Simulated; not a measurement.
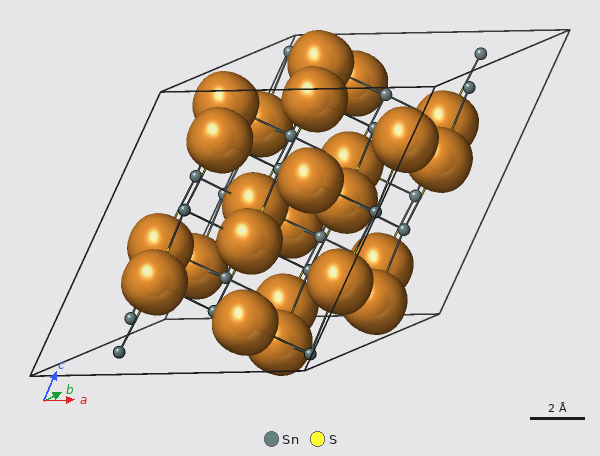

Figure. SnS. Isosurface of the electron localisation function at 0.65 (orange), seen at an oblique angle. Core shells and regions of very low density are left out. Sticks mark near contacts.

Space group Cmcm; a structure from a database of computed crystals, not necessarily the ambient phase.

Level of theory: DFT PBE, scalar-relativistic, plane waves, PAW.

```
CELL_PARAMETERS angstrom
-2.05867 -5.91567 -8.24118
-2.05867 5.91567 -8.24118
8.23466 0.00000 -8.24118
ATOMIC_POSITIONS crystal
Sn 0.92144 0.17856 0.52500
Sn 0.72144 0.97856 0.42500
Sn 0.52144 0.77856 0.32500
Sn 0.32144 0.57856 0.22500
Sn 0.12144 0.37856 0.12500
Sn 0.92144 0.17856 0.02500
Sn 0.72144 0.97856 0.92500
Sn 0.52144 0.77856 0.82500
Sn 0.32144 0.57856 0.72500
Sn 0.12144 0.37856 0.62500
Sn 0.27856 0.02144 0.57500
Sn 0.07856 0.82144 0.47500
Sn 0.87856 0.62144 0.37500
Sn 0.67856 0.42144 0.27500
Sn 0.47856 0.22144 0.17500
Sn 0.27856 0.02144 0.07500
Sn 0.07856 0.82144 0.97500
Sn 0.87856 0.62144 0.87500
Sn 0.67856 0.42144 0.77500
Sn 0.47856 0.22144 0.67500
S 0.70170 0.39830 0.52500
S 0.50170 0.19830 0.42500
S 0.30170 0.99830 0.32500
S 0.10170 0.79830 0.22500
S 0.90170 0.59830 0.12500
S 0.70170 0.39830 0.02500
S 0.50170 0.19830 0.92500
S 0.30170 0.99830 0.82500
S 0.10170 0.79830 0.72500
S 0.90170 0.59830 0.62500
S 0.49830 0.80170 0.57500
S 0.29830 0.60170 0.47500
S 0.09830 0.40170 0.37500
S 0.89830 0.20170 0.27500
S 0.69830 0.00170 0.17500
S 0.49830 0.80170 0.07500
S 0.29830 0.60170 0.97500
S 0.09830 0.40170 0.87500
S 0.89830 0.20170 0.77500
S 0.69830 0.00170 0.67500
```

Where are the electrons localised?

At this value the surface marks out 20 regions wrapped around S (the valence shell of each), counted in one cell of 40 atoms. Regions shared between cells count once.

Values along the shortest contacts:
Sn–S (2.60 Å): the ELF peaks at about 0.85 in the valence shell of S, 0.8 Å from its nucleus, and is about 0.50 at the midpoint. Sn–S (2.93 Å): the ELF peaks at about 0.85 in the valence shell of S, 0.8 Å from its nucleus, and drops to about 0.25 between the two atoms.

Does the calculation give a band gap?

It is gapped, with a Kohn–Sham gap of 0.64 eV on the k-point mesh (the band edges may lie off the mesh, which would make the gap smaller).

Timing: the PBE single point behind this (40 atoms in its input) took 11 s on 4 threads of Intel Xeon 6975P-C (Granite Rapids), with a peak memory of 3.5 GiB. Launch command: `dft run input.yaml --threads 4 --pin off --max-ram 10240MiB --backend cpu --events-out ev --progress --plain --runs-dir out`. The host was shared with other jobs. The program was a development build.
